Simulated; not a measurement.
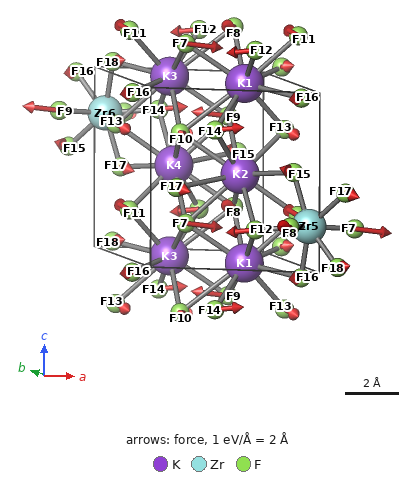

Starting geometry of crystalline K2ZrF6 (set up in C2/c) with the computed forces as red arrows. Style: ball-and-stick. Shown: the cell of the calculation, slightly off an axis.

These are results of an electronic-structure code, DFT, PBE, plane-wave PAW, default files, scalar-relativistic, not measurements.

The input:
```yaml
crystal:
  lattice:
    - [3.28323, -5.7222, 0.0]
    - [3.28323, 5.7222, 0.0]
    - [-0.0686729946, 0.0, 6.9416803225]
  atoms:
    - { symbol: K, position: [0.67608, 0.3627, 0.00129] }
    - { symbol: K, position: [0.6373, 0.32392, 0.49871] }
    - { symbol: K, position: [0.32392, 0.6373, 0.99871] }
    - { symbol: K, position: [0.3627, 0.67608, 0.50129] }
    - { symbol: Zr, position: [0.952893, 0.047107, 0.25] }
    - { symbol: Zr, position: [0.047107, 0.952893, 0.75] }
    - { symbol: F, position: [0.30012, 0.27536, 0.22121] }
    - { symbol: F, position: [0.72464, 0.69988, 0.27879] }
    - { symbol: F, position: [0.69988, 0.72464, 0.77879] }
    - { symbol: F, position: [0.27536, 0.30012, 0.72121] }
    - { symbol: F, position: [0.99975, 0.38087, 0.27435] }
    - { symbol: F, position: [0.61913, 0.00025, 0.22565] }
    - { symbol: F, position: [0.00025, 0.61913, 0.72565] }
    - { symbol: F, position: [0.38087, 0.99975, 0.77435] }
    - { symbol: F, position: [0.86771, 0.06419, 0.54599] }
    - { symbol: F, position: [0.93581, 0.13229, 0.95401] }
    - { symbol: F, position: [0.13229, 0.93581, 0.45401] }
    - { symbol: F, position: [0.06419, 0.86771, 0.04599] }
kpoints:
  mp_grid: { grid: [4, 4, 3] }
scf:
  occupations: { method: fermi_dirac, width: 0.02 }
hamiltonian:
  xc: pbe
  pseudopotentials: { kind: paw }
output:
  forces: true
  stress: true
  populations: true
  efg:
    quadrupole_moments_barn: { K: 0.0603, Zr: -0.176 }
    contact_densities: true
  write_density: true
  write_potential: true
  elf: true
  volumetric_format: npy
relax:
  f_tol: 0.02
  max_steps: 60
```

Launched with:
```bash
dft run input.yaml --threads 1 --pin off --max-ram 3072MiB --backend cpu --events-out ev --progress --plain --runs-dir out
```

Is this structure relaxed? If not, where do the atoms go?

Answer. It isn't relaxed: the largest force vector, on F atoms, is 0.77 eV/Å. The atoms end up moving mostly along the starting forces (cosine between the two patterns 0.88). Over 4 geometry steps the energy falls by 6.7 meV per atom. The largest force component goes from 0.67 to 0.017 eV/Å. The largest moves, 0.051 Å, are those of F11, F12, F13 and F14. F14 goes roughly along [2 −1 0]. By element the largest moves are F 0.051 Å, Zr 0.017 Å, K 0.006 Å. The cell doesn't change. Some distances before and after: K1–F12 2.724 → 2.688 Å, Zr5–F7 2.020 → 2.056 Å, Zr5–F11 2.069 → 2.102 Å, Zr5–F17 2.195 → 2.224 Å. The space group stays C2/c (No. 15). The run took 87 s on 1 thread of Intel(R) Xeon(R) Platinum 8488C (Sapphire Rapids), with other jobs on the host, peak memory 0.77 GiB.
